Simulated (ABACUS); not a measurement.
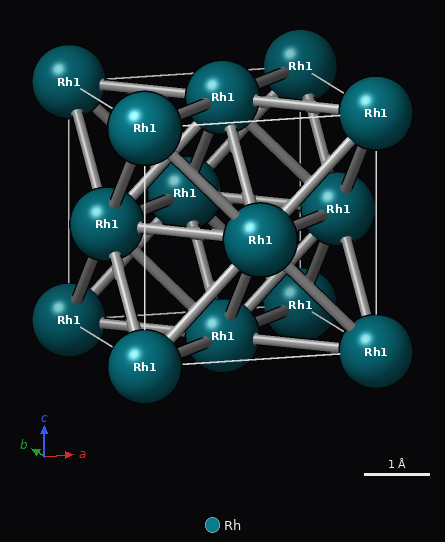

Fig. 1: The structure as given in the input (ball-and-stick view of the cell 4 times as large as that of the calculation, set on its symmetry axes, seen slightly off an axis; atoms are numbered from 1 in the order of the input). Near neighbours in the crystal (not all of them lie inside the picture): Rh has 12 Rh at 2.68 Å.

Band-structure run of Rh

- system: Rh (1 atom in the cell)
- method: Kohn-Sham DFT of a periodic cell, RPBE, PseudoDojo NC SR 0.4.1 PBE standard, no spin polarisation (ABACUS 3.10.1)

The structure derives from an entry of the Crystallography Open Database. It belongs to a series of runs on one base structure; here: bands on the converged density.

**Log**
```
ABACUS v3.10.1

               Atomic-orbital Based Ab-initio Computation at UStc

 ------------------------------------------------------------------------------------

 READING GENERAL INFORMATION
                           global_out_dir = OUT.Rh/
                           global_in_card = INPUT
                               pseudo_dir = ./
                              orbital_dir =
                                    DSIZE = 4
                                    GSIZE = 1

 READING UNITCELL INFORMATION
                                    ntype = 1
                  lattice constant (Bohr) = 1.88973
              lattice constant (Angstrom) = 1

 READING ATOM TYPE 1
                               atom label = Rh
                      L=0, number of zeta = 1
                      L=1, number of zeta = 1
                      L=2, number of zeta = 1
             number of atom for this type = 1

                        TOTAL ATOM NUMBER = 1
DIRECT COORDINATES
    atom                   x                   y                   z     mag                  vx                  vy                  vz
taud_Rh1            0.0000000000        0.0000000000        0.0000000000  0.0000        0.0000000000        0.0000000000        0.0000000000

                          Volume (Bohr^3) = 92.2597
                             Volume (A^3) = 13.6715

 Lattice vectors: (Cartesian coordinate: in unit of a_0)
                   +0            +1.89785            +1.89785
             +1.89785                  +0            +1.89785
             +1.89785            +1.89785                  +0
 Reciprocal vectors: (Cartesian coordinate: in unit of 2 pi/a_0)
            -0.263456           +0.263456           +0.263456
            +0.263456           -0.263456           +0.263456
            +0.263456           +0.263456           -0.263456
 The esolver type has been set to : ksdft_pw

                PAO radial cut off (Bohr) = 10

 Read in pseudopotential file is Rh.upf
                     pseudopotential type = NC
          exchange-correlation functional = PBE
                 nonlocal core correction = 1
                        valence electrons = 17
                                     lmax = 2
                           number of zeta = 4
                     number of projectors = 6
                           L of projector = 0
                           L of projector = 0
                           L of projector = 1
                           L of projector = 1
                           L of projector = 2
                           L of projector = 2
 XC functional updated to : GGA_X_RPBE+GGA_C_PBE
          exchange-correlation functional = GGA_X_RPBE+GGA_C_PBE
     initial pseudo atomic orbital number = 10

 SETUP THE ELECTRONS NUMBER
            electron number of element Rh = 17
      total electron number of element Rh = 17
            AUTOSET number of electrons:  = 17
                           occupied bands = 9
                                   NBANDS = 19
                                   NLOCAL = 9

%%%%%%%%%%%%%%%%%%%%%%%%%%%%%%%%%%%%%%%%%%%%%%%%%%%%%%%%%%%%%%%%%%%%%%%%%%%%%%%%%%%%%%%%%%%%%%%%%%%%%%%%%%
 Warning: the number of valence electrons in pseudopotential > 9 for Rh: [Kr] 4d8 5s1
 Pseudopotentials with additional electrons can yield (more) accurate outcomes, but may be less efficient.
 If you're confident that your chosen pseudopotential is appropriate, you can safely ignore this warning.
%%%%%%%%%%%%%%%%%%%%%%%%%%%%%%%%%%%%%%%%%%%%%%%%%%%%%%%%%%%%%%%%%%%%%%%%%%%%%%%%%%%%%%%%%%%%%%%%%%%%%%%%%%

 SETUP THE PLANE WAVE BASIS
 energy cutoff for charge/potential (unit:Ry) = 356
            fft grid for charge/potential = [ 32, 32, 32 ]
                        fft grid division = [ 1, 1, 1 ]
        big fft grid for charge/potential = [ 32, 32, 32 ]
                                     nbxx = 32768
                                     nrxx = 32768

 SETUP PLANE WAVES FOR CHARGE/POTENTIAL
                    number of plane waves = 10417
                         number of sticks = 637

 PARALLEL PW FOR CHARGE/POTENTIAL
     PROC   COLUMNS(POT)             PW
        1            637          10417
 --------------- sum -------------------
        1            637          10417
                            number of |g| = 156
                                  max |g| = 31.9282
                                  min |g| = 0

----------- Double Check Mixing Parameters Begin ------------
mixing_type: broyden
mixing_beta: 0.7
mixing_gg0: 1
mixing_gg0_min: 0.1
mixing_ndim: 8
----------- Double Check Mixing Parameters End ------------

 SETUP K-POINTS
                                    nspin = 1
                                   nkstot = 102
K-POINTS DIRECT COORDINATES
 KPOINTS    DIRECT_X    DIRECT_Y    DIRECT_Z  WEIGHT
       1  0.00000000  0.00000000  0.00000000  1.0000
       2  0.05000000  0.00000000  0.05000000  1.0000
       3  0.10000000  0.00000000  0.10000000  1.0000
       4  0.15000000  0.00000000  0.15000000  1.0000
       5  0.20000000  0.00000000  0.20000000  1.0000
       6  0.25000000  0.00000000  0.25000000  1.0000
       7  0.30000000  0.00000000  0.30000000  1.0000
       8  0.35000000  0.00000000  0.35000000  1.0000
       9  0.40000000  0.00000000  0.40000000  1.0000
      10  0.45000000  0.00000000  0.45000000  1.0000
      11  0.50000000  0.00000000  0.50000000  1.0000
      12  0.50000000  0.02500000  0.52500000  1.0000
      13  0.50000000  0.05000000  0.55000000  1.0000
      14  0.50000000  0.07500000  0.57500000  1.0000
      15  0.50000000  0.10000000  0.60000000  1.0000
      16  0.50000000  0.12500000  0.62500000  1.0000
      17  0.50000000  0.15000000  0.65000000  1.0000
      18  0.50000000  0.17500000  0.67500000  1.0000
      19  0.50000000  0.20000000  0.70000000  1.0000
      20  0.50000000  0.22500000  0.72500000  1.0000
      21  0.50000000  0.25000000  0.75000000  1.0000
      22  0.48750000  0.26250000  0.75000000  1.0000
      23  0.47500000  0.27500000  0.75000000  1.0000
      24  0.46250000  0.28750000  0.75000000  1.0000
      25  0.45000000  0.30000000  0.75000000  1.0000
      26  0.43750000  0.31250000  0.75000000  1.0000
      27  0.42500000  0.32500000  0.75000000  1.0000
      28  0.41250000  0.33750000  0.75000000  1.0000
      29  0.40000000  0.35000000  0.75000000  1.0000
      30  0.38750000  0.36250000  0.75000000  1.0000
[... 72 further k points ...]

           k-point number in this process = 26
       minimum distributed K point number = 25

[... K-POINTS CARTESIAN COORDINATES: 26 rows ...]

[... K-POINTS DIRECT COORDINATES: 26 rows ...]

 SETUP PLANE WAVES FOR WAVE FUNCTIONS
     energy cutoff for wavefunc (unit:Ry) = 89
              fft grid for wave functions = [ 32, 32, 32 ]
                    number of plane waves = 1807
                         number of sticks = 199

 PARALLEL PW FOR WAVE FUNCTIONS
     PROC   COLUMNS(POT)             PW
        1            199           1807
 --------------- sum -------------------
        1            199           1807

 SETUP NONLOCAL PSEUDOPOTENTIALS IN PLANE WAVE BASIS
 Rh non-local projectors:
 projector 1 L=0
 projector 2 L=0
 projector 3 L=1
 projector 4 L=1
 projector 5 L=2
 projector 6 L=2
      TOTAL NUMBER OF NONLOCAL PROJECTORS = 18

 Init Non-Local PseudoPotential table :
 Init Non-Local-Pseudopotential done.

                                     npwx = 1316

 Make real space PAO into reciprocal space.
       max mesh points in Pseudopotential = 1001
     dq(describe PAO in reciprocal space) = 0.01
                                    max q = 1136

 number of pseudo atomic orbitals for Rh is 4
WARNING: norm of atomic wavefunction # 3 of atomic type Rh is 0.999998, renormalized
WARNING: norm of atomic wavefunction # 4 of atomic type Rh is 0.999701, renormalized

 -------------------------------------------
 NONSELF-CONSISTENT
 -------------------------------------------
                                 init_chg = file
 try to read charge from file
 Read in the charge density: OUT.Rh//Rh-CHARGE-DENSITY.restart

 PW ALGORITHM --------------- ION=   1  ELEC=   1--------------------------------
 k(1/102) Iter steps (avg)=14 threshold=1e-07
 k(2/102) Iter steps (avg)=16 threshold=1e-07
 k(3/102) Iter steps (avg)=13 threshold=1e-07
 k(4/102) Iter steps (avg)=14 threshold=1e-07
 k(5/102) Iter steps (avg)=10 threshold=1e-07
 k(6/102) Iter steps (avg)=14 threshold=1e-07
 k(7/102) Iter steps (avg)=14 threshold=1e-07
 k(8/102) Iter steps (avg)=17 threshold=1e-07
 k(9/102) Iter steps (avg)=18 threshold=1e-07
 k(10/102) Iter steps (avg)=14 threshold=1e-07
 k(11/102) Iter steps (avg)=17 threshold=1e-07
 k(12/102) Iter steps (avg)=19 threshold=1e-07
 k(13/102) Iter steps (avg)=19 threshold=1e-07
 k(14/102) Iter steps (avg)=20 threshold=1e-07
 k(15/102) Iter steps (avg)=20 threshold=1e-07
 k(16/102) Iter steps (avg)=18 threshold=1e-07
 k(17/102) Iter steps (avg)=20 threshold=1e-07
 k(18/102) Iter steps (avg)=18 threshold=1e-07
 k(19/102) Iter steps (avg)=19 threshold=1e-07
 k(20/102) Iter steps (avg)=17 threshold=1e-07
 k(21/102) Iter steps (avg)=18 threshold=1e-07
 k(22/102) Iter steps (avg)=18 threshold=1e-07
 k(23/102) Iter steps (avg)=17 threshold=1e-07
 k(24/102) Iter steps (avg)=16 threshold=1e-07
 k(25/102) Iter steps (avg)=18 threshold=1e-07
 k(26/102) Iter steps (avg)=18 threshold=1e-07
[... levels at 26 k points of this process ...]

 Density error is 0.00000000000
                          Error Threshold = 1.00000000000e-07
----------------------------------------------------------
     Energy           Rydberg                 eV
----------------------------------------------------------
 E_KohnSham     -234.5810934043      -3191.6395133682
 E_KS(sigma->0) -234.5801280926      -3191.6263796290
 E_Harris       -234.5810934043      -3191.6395133682
 E_band         -5.6364116901        -76.6873152588
 E_one_elec     -49.6487814926       -675.5063270566
 E_Hartree      37.7110793584        513.0855570048
 E_xc           -37.9131871626       -515.8353747517
 E_Ewald        -184.7282734841      -2513.3571010863
 E_entropy(-TS) -0.0019306234        -0.0262674784
 E_descf        0.0000000000         0.0000000000
 E_exx          0.0000000000         0.0000000000
 E_Fermi        1.7143028547         23.3242869220
----------------------------------------------------------

 charge density convergence is achieved
 final etot is -3191.6395134 eV
 EFERMI = 23.324286922 eV

 STATE ENERGY(eV) AND OCCUPATIONS    NSPIN == 1
 1/26 kpoint (Cartesian) = 0.0000 0.0000 0.0000 (1291 pws)
       1       -56.0498      0.0196078
       2       -23.5096      0.0196078
       3       -23.5096      0.0196078
       4       -23.5096      0.0196078
       5        14.9350      0.0196078
       6        19.8010      0.0196078
       7        19.8010      0.0196078
       8        19.8010      0.0196078
       9        21.8992      0.0196078
      10        21.8992      0.0196078
      11        39.0786        0.00000
      12        44.5508        0.00000
      13        44.5508        0.00000
      14        44.5508        0.00000
      15        50.1033        0.00000
      16        55.1372        0.00000
      17        55.1372        0.00000
      18        55.1372        0.00000
      19        61.5608        0.00000

 2/26 kpoint (Cartesian) = 0.0000 0.026346 0.0000 (1307 pws)
       1       -56.0461      0.0196078
       2       -23.5279      0.0196078
       3       -23.5164      0.0196078
       4       -23.5164      0.0196078
       5        15.0701      0.0196078
       6        19.7104      0.0196078
       7        19.8704      0.0196078
       8        19.8704      0.0196078
       9        21.8030      0.0196078
      10        21.9331      0.0196078
      11        39.2743        0.00000
      12        44.0772        0.00000
      13        44.5695        0.00000
      14        44.5695        0.00000
      15        50.9975        0.00000
      16        54.3975        0.00000
      17        54.3975        0.00000
      18        55.2262        0.00000
      19        60.0035        0.00000

 3/26 kpoint (Cartesian) = 0.0000 0.052691 0.0000 (1299 pws)
       1       -56.0353      0.0196078
       2       -23.5806      0.0196078
       3       -23.5360      0.0196078
       4       -23.5360      0.0196078
       5        15.4623      0.0196078
       6        19.4556      0.0196078
       7        20.0769      0.0196078
       8        20.0769      0.0196078
       9        21.5377      0.0196078
      10        22.0326      0.0196078
      11        39.8351        0.00000
      12        43.1995        0.00000
      13        44.5415        0.00000
      14        44.5415        0.00000
      15        52.9894        0.00000
      16        52.9894        0.00000
      17        53.0997        0.00000
      18        55.4988        0.00000
      19        57.2469        0.00000

 4/26 kpoint (Cartesian) = 0.0000 0.079037 0.0000 (1307 pws)
       1       -56.0184      0.0196078
       2       -23.6618      0.0196078
       3       -23.5665      0.0196078
       4       -23.5665      0.0196078
       5        16.0619      0.0196078
       6        19.0806      0.0196078
       7        20.4146      0.0196078
       8        20.4146      0.0196078
       9        21.1801      0.0196078
      10        22.1903      0.0196078
      11        40.6899        0.00000
      12        42.4298        0.00000
      13        44.2061        0.00000
      14        44.2061        0.00000
      15        51.9124        0.00000
      16        51.9124        0.00000
      17        54.2263        0.00000
      18        55.8693        0.00000
      19        55.9708        0.00000

 5/26 kpoint (Cartesian) = 0.0000 0.10538 0.0000 (1307 pws)
       1       -55.9971      0.0196078
       2       -23.7623      0.0196078
       3       -23.6048      0.0196078
       4       -23.6048      0.0196078
       5        16.7465      0.0196078
       6        18.6402      0.0196078
       7        20.8724      0.0196078
       8        20.8724      0.0196078
       9        20.8922      0.0196078
      10        22.3941      0.0196078
      11        41.7369        0.00000
      12        41.8597        0.00000
      13        43.2896        0.00000
      14        43.2896        0.00000
      15        51.3819        0.00000
      16        51.7172        0.00000
      17        51.7172        0.00000
      18        56.6691        0.00000
      19        58.8123        0.00000

 6/26 kpoint (Cartesian) = 0.0000 0.13173 0.0000 (1299 pws)
       1       -55.9735      0.0196078
       2       -23.8715      0.0196078
       3       -23.6470      0.0196078
       4       -23.6470      0.0196078
       5        17.2533      0.0196078
       6        18.1872      0.0196078
       7        20.9770      0.0196078
       8        21.4313      0.0196078
       9        21.4313      0.0196078
      10        22.6271      0.0196078
      11        41.3540        0.00000
      12        41.8758        0.00000
      13        41.8758        0.00000
      14        42.8586        0.00000
      15        48.8173        0.00000
      16        52.4369        0.00000
      17        52.4369        0.00000
      18        57.6275        0.00000
      19        58.4344        0.00000

[... levels at 20 further k points ...]

 --------------------------------------------
 !FINAL_ETOT_IS -3191.639513368189 eV
 --------------------------------------------

 Output bands in file: OUT.Rh/BANDS_1.dat
```

**Standard output**
```
ABACUS v3.10.1
,Local thread limit: 192

               Atomic-orbital Based Ab-initio Computation at UStc

 dft_functional readin is: GGA_X_RPBE+GGA_C_PBE
 dft_functional in pseudopot file is: PBE
 Please make sure this is what you need

%%%%%%%%%%%%%%%%%%%%%%%%%%%%%%%%%%%%%%%%%%%%%%%%%%%%%%%%%%%%%%%%%%%%%%%%%%%%%%%%%%%%%%%%%%%%%%%%%%%%%%%%%
 Warning: the number of valence electrons in pseudopotential > 9 for Rh: [Kr] 4d8 5s1
 Pseudopotentials with additional electrons can yield (more) accurate outcomes, but may be less efficient.
 If you're confident that your chosen pseudopotential is appropriate, you can safely ignore this warning.
%%%%%%%%%%%%%%%%%%%%%%%%%%%%%%%%%%%%%%%%%%%%%%%%%%%%%%%%%%%%%%%%%%%%%%%%%%%%%%%%%%%%%%%%%%%%%%%%%%%%%%%%%

 UNIFORM GRID DIM        : 32 * 32 * 32
 UNIFORM GRID DIM(BIG)   : 32 * 32 * 32
func,idGGA_X_RPBE 117
func,idGGA_C_PBE 130
 ---------------------------------------------------------
 ---------------------------------------------------------
 SPIN    KPOINTS         PROCESSORS  THREADS
 1       102             4           4
 ---------------------------------------------------------
 Use plane wave basis
 ---------------------------------------------------------
 ELEMENT NATOM       XC
 Rh      1
 ---------------------------------------------------------
 Initial plane wave basis and FFT box
 ---------------------------------------------------------
 -------------------------------------------
 NONSELF-CONSISTENT :
 -------------------------------------------
 START CHARGE      : file
 ITER       ETOT/eV          EDIFF/eV         DRHO     TIME/s
 DA1     -3.19163951e+03   0.00000000e+00   0.0000e+00   2.63
```

This output came from the following input.

**Input file**
```
INPUT_PARAMETERS
suffix              Rh
calculation         nscf
basis_type          pw
pseudo_dir          ./
symmetry            -1
dft_functional      GGA_X_RPBE+GGA_C_PBE
ecutwfc             89.0
pseudo_rcut         10
nspin               1
nbands              19
ks_solver           dav
smearing_method     fd
smearing_sigma      0.00367493
scf_thr             1e-08
scf_nmax            100
mixing_type         broyden
mixing_beta         0.7
init_chg            file
pw_diag_thr         1e-07
out_band            1
kpar                4
```

**File STRU**
```
ATOMIC_SPECIES
Rh 102.9055 Rh.upf

LATTICE_CONSTANT
1.8897261246

LATTICE_VECTORS
0.0000000000 1.8978500000 1.8978500000
1.8978500000 0.0000000000 1.8978500000
1.8978500000 1.8978500000 0.0000000000

ATOMIC_POSITIONS
Direct

Rh
0.0
1
0.0000000000 0.0000000000 0.0000000000 1 1 1
```

**File KPT**
```
K_POINTS
12
Line
0.00000000 0.00000000 0.00000000 10 // G
0.50000000 0.00000000 0.50000000 10 // X
0.50000000 0.25000000 0.75000000 10 // W
0.37500000 0.37500000 0.75000000 10 // K
0.00000000 0.00000000 0.00000000 10 // G
0.50000000 0.50000000 0.50000000 10 // L
0.62500000 0.25000000 0.62500000 10 // U
0.50000000 0.25000000 0.75000000 10 // W
0.50000000 0.50000000 0.50000000 10 // L
0.37500000 0.37500000 0.75000000 1 // K
0.62500000 0.25000000 0.62500000 10 // U
0.50000000 0.00000000 0.50000000 1 // X
```

Run as:
```bash
OMP_NUM_THREADS=1 mpirun -np 4 abacus > log
```

**Summary**

- outcome: converged
- space group (tolerance 0.01 Å): Fm-3m (225)
- electrons treated: 17
- Fermi energy of the self-consistent step: 22.930 eV
- hardware: 4 threads of Intel Xeon (Sapphire Rapids), 16 GiB of memory available, shared host
- wall time: 3.1 s (CPU time 12 s)
- peak memory: 0.36 GiB
